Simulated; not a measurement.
Here is a crystal structure:

```
CELL_PARAMETERS angstrom
3.49399 0.00000 0.00000
-1.74700 3.02589 0.00000
0.00000 0.00000 14.00854
ATOMIC_POSITIONS crystal
Te 0.33333 0.66667 0.62113
Te 0.66667 0.33333 0.12113
Te 0.33333 0.66667 0.87887
Te 0.66667 0.33333 0.37887
Mo 0.33333 0.66667 0.25000
Mo 0.66667 0.33333 0.75000
```

What would you see if this were drawn?

Its composition is Te₂Mo. The structure has P6_3/mmc (No. 194) symmetry and a primitive hexagonal lattice. The arrangement is known as 2H molybdenite (MoS₂) type. The cell has 6 atoms, namely 4 Te, 2 Mo. The polyhedra are MoTe6 trigonal prisms; they share edges. Te is linked to three Mo in a trigonal pyramidal arrangement at 2.71 Å. About every Mo there are six Te in a trigonal prismatic arrangement at 2.71 Å. The bonds build Te2Mo layers parallel to (001).

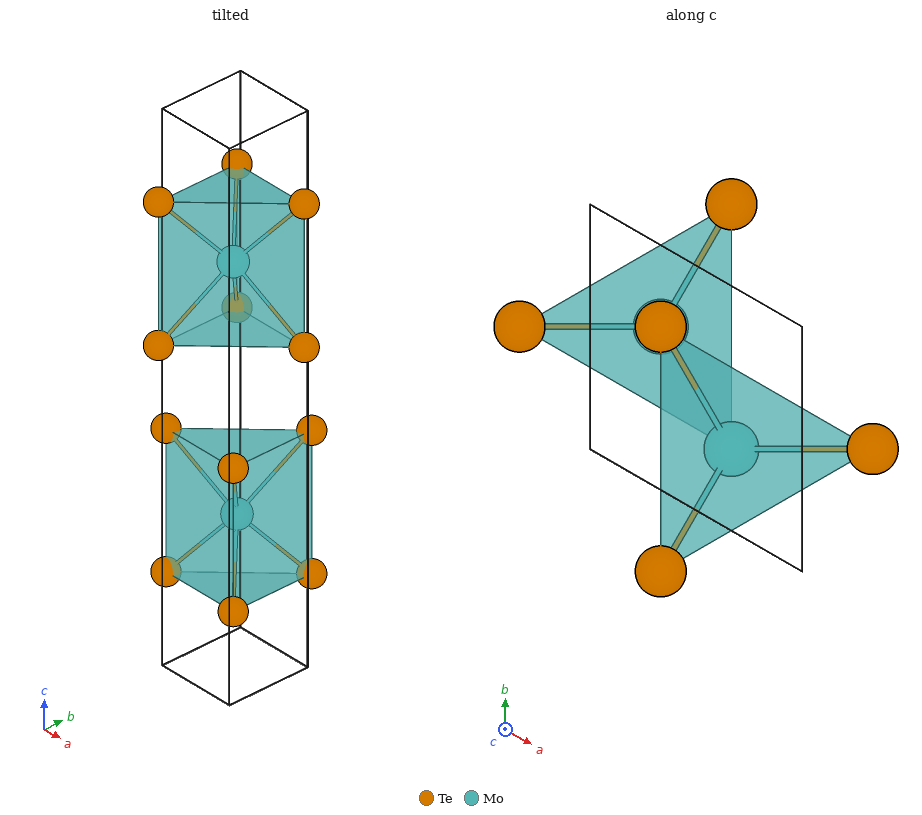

We look at a polyhedral model of the crystal slightly off an axis and along the c axis. The conventional unit cell is outlined; an atom on or near a face, edge or corner is repeated at each equivalent position. A few atoms beyond the faces are included.

Its origin is a structure as deposited in the Crystallography Open Database. Earlier steps of the study, as a rule a relaxation of our own, may have changed the cell and positions, so they can lie some per cent off the listed ones. It went into a calculation with the program.

Run time: a run of the PBEsol single point behind this (6 atoms in its input) took 69 s (wall time) on one thread of Arm Neoverse V1, with a peak memory of 0.51 GiB. Command: `dft run input.yaml --threads 1 --pin off --max-ram 2560MiB --backend cpu --events-out ev --progress --plain --runs-dir out`. The host was shared with other jobs. The program was a development build.
